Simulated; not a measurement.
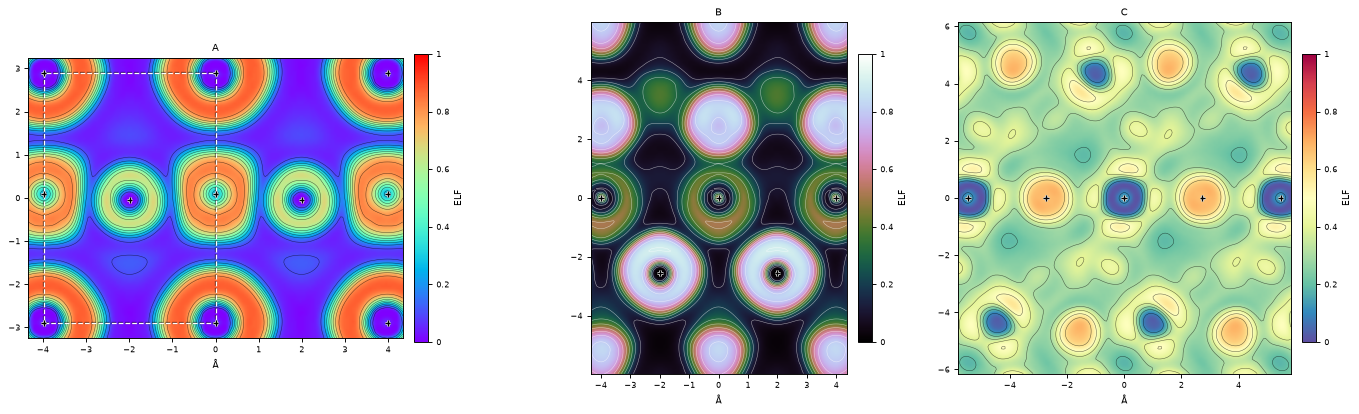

The electron localisation function of 3 systems, each on a plane through atoms (crosses mark nuclei in the plane).

Computed with an electronic-structure code, DFT PBE, scalar-relativistic, plane waves, PAW.

System 1: BaTiO3, the (011̄) plane of the conventional cell. Space group P4mm; computed without spin polarisation.

System 2: Al3Pt5, the (011) plane of the conventional cell. Space group Pbam; a structure from a database of computed crystals, not necessarily the ambient phase.

System 3: BiS2, the (100) plane of the conventional cell. Space group C2/m; a structure from a database of computed crystals, not necessarily the ambient phase; changed on purpose from its base cell (volume × 0.91, shape and atoms relaxed); computed pressure about 3 GPa in this cell.

> Which map belongs to which system?

Panel A is system 1, BaTiO3: the plane holds Ba, Ti and O. Ba–O (2.80 Å): the ELF is about 0.15 at the midpoint; a closed-shell, largely ionic contact. Panel B is system 3, BiS2: the plane holds Bi and S. Panel C is system 2, Al3Pt5: the plane holds Al and Pt.

Wall times: PBE cell relaxation (2 runs, 5 to 16 atoms), 2 to 2.9 min each on 2 to 8 threads; PBE fixed-volume relaxation (12 atoms), 2.6 min on 8 threads. They ran on Arm Neoverse V2 or Intel Xeon at 2.7 GHz. The times give a sense of scale, and aren't a controlled comparison. The hosts were shared, and the program was a development build.
